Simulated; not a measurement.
# TaW$_{15}$S$_{32}$ (cell with a defect): what the fields show

The calculation's input:

```
crystal:
  lattice:
    - [6.3194333884, -10.9455797038, 0.0]
    - [6.3194333884, 10.9455797038, 0.0]
    - [0.0, 0.0, 16.939467192]
  atoms:
    - { symbol: Ta, position: [0.6666666667, 0.0833333333, 0.0], spin: 0.143 }
    - { symbol: W, position: [0.4166666667, 0.0833333333, 0.0] }
    - { symbol: W, position: [0.1666666667, 0.0833333333, 0.0] }
    - { symbol: W, position: [0.9166666667, 0.0833333333, 0.0] }
    - { symbol: W, position: [0.6666666667, 0.3333333333, 0.0] }
    - { symbol: W, position: [0.4166666667, 0.3333333333, 0.0] }
    - { symbol: W, position: [0.1666666667, 0.3333333333, 0.0] }
    - { symbol: W, position: [0.9166666667, 0.3333333333, 0.0] }
    - { symbol: W, position: [0.6666666667, 0.5833333333, 0.0] }
    - { symbol: W, position: [0.4166666667, 0.5833333333, 0.0] }
    - { symbol: W, position: [0.1666666667, 0.5833333333, 0.0] }
    - { symbol: W, position: [0.9166666667, 0.5833333333, 0.0] }
    - { symbol: W, position: [0.6666666667, 0.8333333333, 0.0] }
    - { symbol: W, position: [0.4166666667, 0.8333333333, 0.0] }
    - { symbol: W, position: [0.1666666667, 0.8333333333, 0.0] }
    - { symbol: W, position: [0.9166666667, 0.8333333333, 0.0] }
    - { symbol: S, position: [0.8333333333, 0.1666666667, 0.9069626205], spin: 0.143 }
    - { symbol: S, position: [0.5833333333, 0.1666666667, 0.9069626205], spin: 0.143 }
    - { symbol: S, position: [0.3333333333, 0.1666666667, 0.9069626205] }
    - { symbol: S, position: [0.0833333333, 0.1666666667, 0.9069626205] }
    - { symbol: S, position: [0.8333333333, 0.4166666667, 0.9069626205] }
    - { symbol: S, position: [0.5833333333, 0.4166666667, 0.9069626205] }
    - { symbol: S, position: [0.3333333333, 0.4166666667, 0.9069626205] }
    - { symbol: S, position: [0.0833333333, 0.4166666667, 0.9069626205] }
    - { symbol: S, position: [0.8333333333, 0.6666666667, 0.9069626205] }
    - { symbol: S, position: [0.5833333333, 0.6666666667, 0.9069626205] }
    - { symbol: S, position: [0.3333333333, 0.6666666667, 0.9069626205] }
    - { symbol: S, position: [0.0833333333, 0.6666666667, 0.9069626205] }
    - { symbol: S, position: [0.8333333333, 0.9166666667, 0.9069626205] }
    - { symbol: S, position: [0.5833333333, 0.9166666667, 0.9069626205], spin: 0.143 }
    - { symbol: S, position: [0.3333333333, 0.9166666667, 0.9069626205] }
    - { symbol: S, position: [0.0833333333, 0.9166666667, 0.9069626205] }
    - { symbol: S, position: [0.8333333333, 0.1666666667, 0.0930373795], spin: 0.143 }
    - { symbol: S, position: [0.5833333333, 0.1666666667, 0.0930373795], spin: 0.143 }
    - { symbol: S, position: [0.3333333333, 0.1666666667, 0.0930373795] }
    - { symbol: S, position: [0.0833333333, 0.1666666667, 0.0930373795] }
    - { symbol: S, position: [0.8333333333, 0.4166666667, 0.0930373795] }
    - { symbol: S, position: [0.5833333333, 0.4166666667, 0.0930373795] }
    - { symbol: S, position: [0.3333333333, 0.4166666667, 0.0930373795] }
    - { symbol: S, position: [0.0833333333, 0.4166666667, 0.0930373795] }
    - { symbol: S, position: [0.8333333333, 0.6666666667, 0.0930373795] }
    - { symbol: S, position: [0.5833333333, 0.6666666667, 0.0930373795] }
    - { symbol: S, position: [0.3333333333, 0.6666666667, 0.0930373795] }
    - { symbol: S, position: [0.0833333333, 0.6666666667, 0.0930373795] }
    - { symbol: S, position: [0.8333333333, 0.9166666667, 0.0930373795] }
    - { symbol: S, position: [0.5833333333, 0.9166666667, 0.0930373795], spin: 0.143 }
    - { symbol: S, position: [0.3333333333, 0.9166666667, 0.0930373795] }
    - { symbol: S, position: [0.0833333333, 0.9166666667, 0.0930373795] }
  host:
    lattice:
      - [3.1597166942, 0.0, 0.0]
      - [-1.5798583471, 2.7363949259, 0.0]
      - [0.0, 0.0, 16.939467192]
    atoms:
      - { symbol: W, position: [0.3333333333, 0.6666666667, 0.0] }
      - { symbol: S, position: [0.6666666667, 0.3333333333, 0.9069626205] }
      - { symbol: S, position: [0.6666666667, 0.3333333333, 0.0930373795] }
basis:
  ecutwfc: 420
  xc_grid: 2
kpoints:
  mp_grid: { grid: [2, 2, 2], shift: [0.0, 0.0, 0.0] }
hamiltonian:
  xc: pbe
  dispersion: d3bj
scf:
  occupations: { method: gaussian, width: 0.01 }
output:
  forces: true
  stress: false
  eigenvalues: true
  populations: true
  charged_corrections:
    defect_position: [0.66666667, 0.08333333, 0.0]
    epsilon: [[5.6101, 0.0, 0.0], [0.0, 5.6101, 0.0], [0.0, 0.0, 1.4325]]
  write_density: true
  write_potential: true
  elf: true
  volumetric_format: npy
magnetization:
  spin_polarized: true
relax:
  adjacent_minimum: "off"
  f_tol: 0.025
  max_steps: 45
```

Launched as:

```sh
dft run input.yaml --threads 4 --pin off --max-ram 10240MiB --backend cpu --events-out ev --progress --plain --runs-dir out
```

The fields are those of the run's last geometry, not of the input's.

Spin-polarised.

Method: DFT PBE+D3(BJ), scalar-relativistic, plane waves, PAW.

In a PAW calculation such maps are meaningful between the atoms, not at the nuclei.

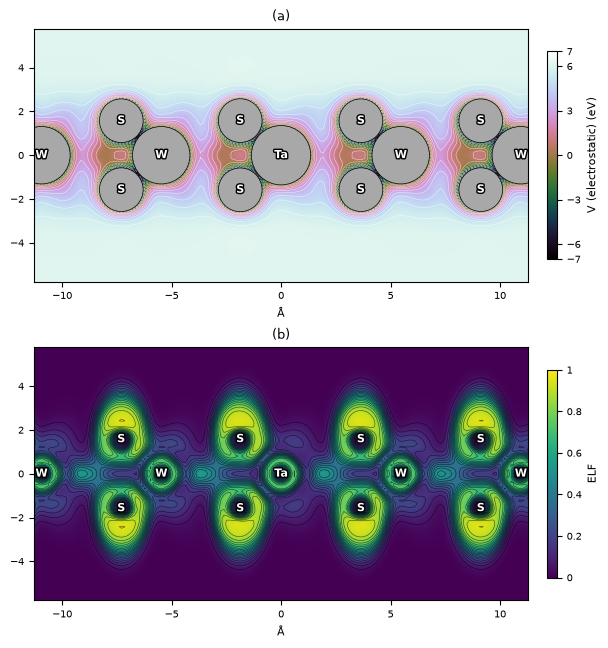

Figure 1. (a) electrostatic potential (local pseudopotential plus Hartree) felt by an electron; (b) electron localisation function on the (110) plane of the calculation cell, a cut from vacuum to vacuum. Grey discs cover the atomic cores in the potential map.

> Interpret the plot.

The section cuts through Ta, W and S sites. W–S (2.40 Å): the ELF peaks at about 0.85 in the valence shell of S, 0.8 Å from its nucleus, and is about 0.50 at the midpoint. Ta–S (2.45 Å): the ELF peaks at about 0.85 in the valence shell of S, 0.8 Å from its nucleus, and is about 0.45 at the midpoint. The features right at Ta and W lie inside the PAW spheres, where the map follows smoothed inner orbitals and isn't to be read closely. Outside the cores the potential energy rises away from the atoms and is highest in the vacuum; its zero is arbitrary.

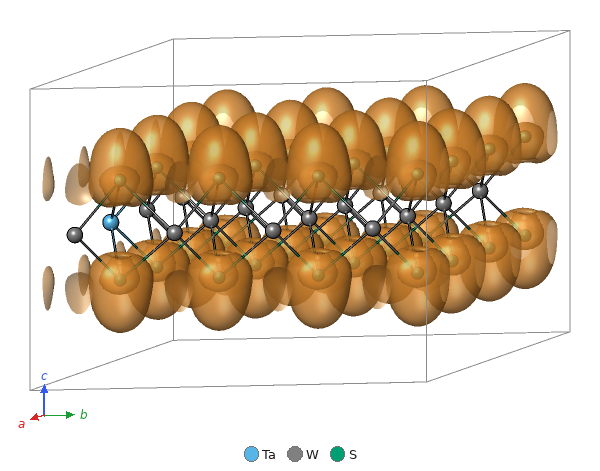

Figure 2. Isosurface of the ELF at 0.75 (orange), seen slightly off an axis. Core shells and regions of very low density are left out. Sticks mark near contacts.

> What do the ELF domains correspond to?

The ELF exceeds this value in 32 regions wrapped around S (the valence shell of each), counted in one cell of 48 atoms. Counts are for one cell; the picture repeats the cell along the surface.
